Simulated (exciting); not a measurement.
# Sb: 7 runs along one coordinate

System: Sb (Pm-3m, 1 atom in the cell).
Method: Kohn-Sham DFT of a periodic cell, PBEsol, all-electron LAPW+lo, shipped species files, no spin polarisation (exciting sodium).

The 7 runs differ only in the geometry, by an even scaling of the cell at fixed fractional positions. The structure derives from an entry of the Crystallography Open Database.

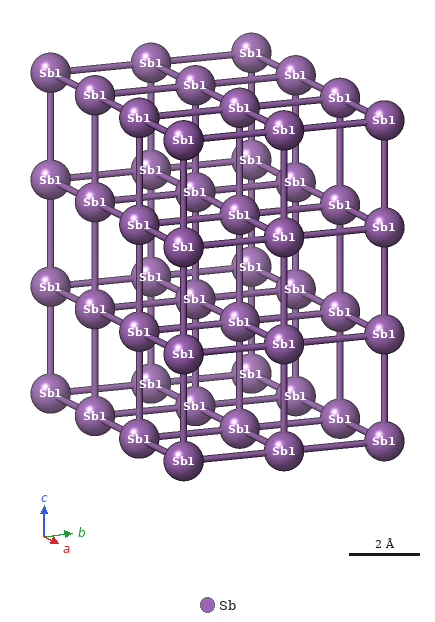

Figure 1. The structure of run 4 (ball-and-stick view of the cell of the calculation, repeated 3 × 2 × 3, seen slightly off an axis; atoms are numbered from 1 in the order of the input).

## Input of run 4
```
<input>
  <title>Sb</title>
  <structure speciespath="./" tshift="false">
    <crystal scale="1">
      <basevect>5.971534553817 0.000000000000 0.000000000000</basevect>
      <basevect>0.000000000000 5.971534553817 0.000000000000</basevect>
      <basevect>0.000000000000 0.000000000000 5.971534553817</basevect>
    </crystal>
    <species speciesfile="Sb.xml" rmt="2.3">
      <atom coord="0.000000000000 0.000000000000 0.000000000000"/>
    </species>
  </structure>
  <groundstate do="fromscratch" ngridk="8 8 8" rgkmax="9" gmaxvr="14" lmaxapw="10" lmaxmat="10" lmaxvr="8" xctype="GGA_PBE_SOL" stype="Fermi Dirac" swidth="0.00183747" nempty="8" ValenceRelativity="iora*" epsengy="1e-05" epspot="1e-05" maxscl="60" tforce="true" outputlevel="normal"/>
</input>
```

Command:
```bash
OMP_NUM_THREADS=1 exciting_smp
```

Lattice vectors (Å) and fractional positions of run 4:
```
   3.160000    0.000000    0.000000
   0.000000    3.160000    0.000000
   0.000000    0.000000    3.160000
Sb  0.000000  0.000000  0.000000
```

Run 3 has the same physical settings and fractional positions; its lattice vectors (Å) are:
```
   3.138791    0.000000    0.000000
   0.000000    3.138791    0.000000
   0.000000    0.000000    3.138791
```

## Results, with one run withheld

```csv
run,volume per atom (Å³),"free energy per atom, from the lowest run given (meV)"
1,29.661,0.00
2,30.292,8.70
3,30.923,?
4,31.554,38.55
5,32.186,59.11
6,32.817,81.93
7,33.448,107.36
```

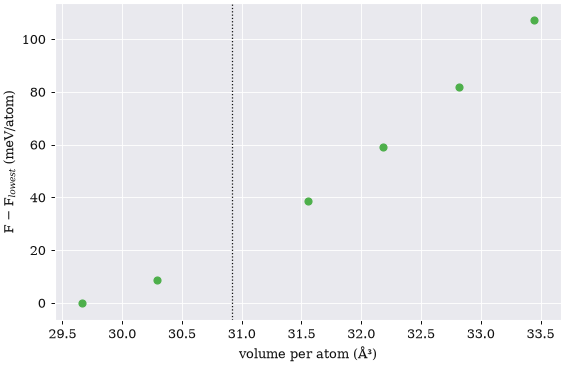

Figure 2. Free energy per atom of the runs given; the dotted line marks run 3.

Fit the runs given and predict run 3.

A cubic polynomial in V^(−2/3) (the Birch–Murnaghan form), fitted to the 6 runs given, misses them by at most 0.15 meV per atom. With x = V^(−2/3) − 0.10002 Å⁻², it reads F = 40.462 − 14264 x + 1.0885e+06 x² + 1.1889e+07 x³ (meV per atom). At run 3 it gives 21.74 meV per atom, and the run itself gives 21.87. The fit has no minimum inside this range.

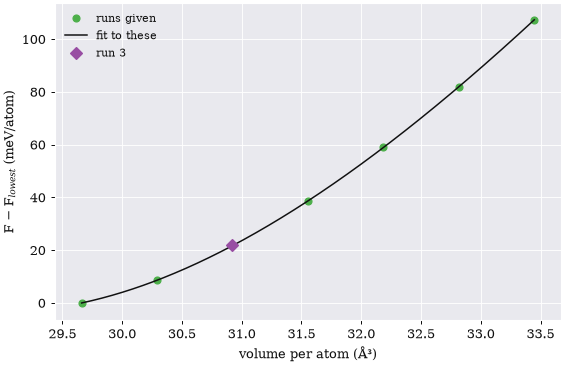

Figure 3. The fit and the withheld run.

## Some lines of the output (run 3)
```
[...]
 DOS at Fermi energy (states/Ha/cell)       :        26.73047722
 Absolute change in total energy   (target) :  0.149807E-03  ( 0.100000E-04)
 Total energy                               :     -6480.82981289
 Fermi energy                               :         0.21889604
 DOS at Fermi energy (states/Ha/cell)       :        26.73047354
 Absolute change in total energy   (target) :  0.153851E-04  ( 0.100000E-04)
 Total energy                               :     -6480.82981146
 DOS at Fermi energy (states/Ha/cell)       :        26.73047098
 Absolute change in total energy   (target) :  0.142231E-05  ( 0.100000E-04)
 Total energy                               :     -6480.82981130
 DOS at Fermi energy (states/Ha/cell)       :        26.73047068
 Absolute change in total energy   (target) :  0.165493E-06  ( 0.100000E-04)
 Total energy                               :     -6480.82981185
 DOS at Fermi energy (states/Ha/cell)       :        26.73047100
```

Wall times: PBEsol equation of state (6 runs), 40 to 45 s each; PBEsol single point, 45 s. They ran on one thread of Intel Xeon at 2.5 GHz (Skylake/Cascade Lake). The times give a sense of scale, and aren't a controlled comparison. The hosts were shared with other jobs, which can slow a run.
